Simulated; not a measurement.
Input file:

```
crystal:
  lattice:
    - [3.6962848798, 0.0, 0.0]
    - [-1.8481424399, 3.2010766055, 0.0]
    - [0.0, 0.0, 6.3828329764]
  atoms:
    - { symbol: Ti, position: [0.0, 0.0, 0.0] }
    - { symbol: Te, position: [0.6666666667, 0.3333333333, 0.2711838249] }
    - { symbol: Te, position: [0.3333333333, 0.6666666667, 0.7288161751] }
basis:
  ecutwfc: 420
kpoints:
  mp_grid: { grid: [15, 15, 8] }
  band_path:
    path:
      - [[0.0, 0.0, 0.0], [0.5, 0.0, 0.0], [0.33333333, 0.33333333, 0.0], [0.0, 0.0, 0.0], [0.0, 0.0, 0.5], [0.5, 0.0, 0.5], [0.33333333, 0.33333333, 0.5], [0.0, 0.0, 0.5]]
      - [[0.5, 0.0, 0.5], [0.5, 0.0, 0.0]]
      - [[0.33333333, 0.33333333, 0.5], [0.33333333, 0.33333333, 0.0]]
    npoints: 10
hamiltonian:
  xc: pbe
  dispersion: d3bj
scf:
  occupations: { method: gaussian, width: 0.1 }
output:
  forces: true
  stress: true
  eigenvalues: true
  populations: true
  dos: { projected: true, de: 0.02 }
  bader: false
  write_density: true
  write_potential: true
  elf: true
  volumetric_format: npy
magnetization:
  noncollinear: true
  spin_orbit: true
```

Launched as:

```sh
dft run input.yaml --threads 2 --pin off --max-ram 5120MiB --backend cpu --events-out ev --progress --plain --runs-dir out
```

Below, planes, directions and counts refer to the conventional cell (a = 3.70 Å, b = 3.70 Å, c = 6.38 Å, α = 90.00°, β = 90.00°, γ = 120.00°).

Space group P-3m1.

The calculation used DFT PBE+D3(BJ), spin-orbit coupling, plane waves, PAW.

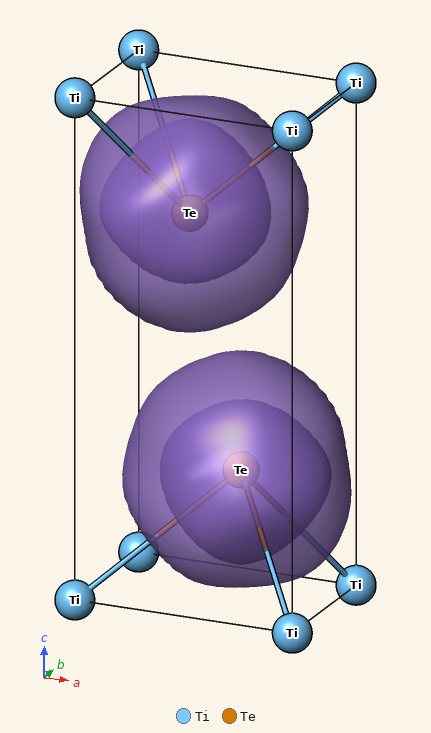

TiTe2. Isosurface of the electron localisation function at 0.55 (purple), seen slightly off an axis. Only the valence region is drawn (cores and ρ < 0.01 e/Å³ removed). Sticks mark near contacts.

In a PAW calculation such maps are meaningful between the atoms, not at the nuclei.

Q: What do the ELF domains correspond to?

A: At this value the surface marks out two regions wrapped around Te (the valence shell of each), counted in one cell of 3 atoms. Any copies at cell faces, edges or corners count once. Along the contacts the grid gives the following. Ti–Te (2.75 Å): the ELF peaks at about 0.65 in the valence shell of Te, 1.2 Å from its nucleus, and is about 0.60 at the midpoint.

Q: Does the calculation give a band gap?

A: It has no gap at the Fermi level in this calculation; for some compounds with open d or f shells that is a failure of the functional, or of the magnetic order tried, and not a property.

Timing: the PBE+D3(BJ) single point with spin-orbit coupling behind this (3 atoms in its input) took 2.3 min on 2 threads of Intel Xeon Platinum 8375C (Ice Lake), with a peak memory of 1.4 GiB. The host was shared, and the program was a development build.
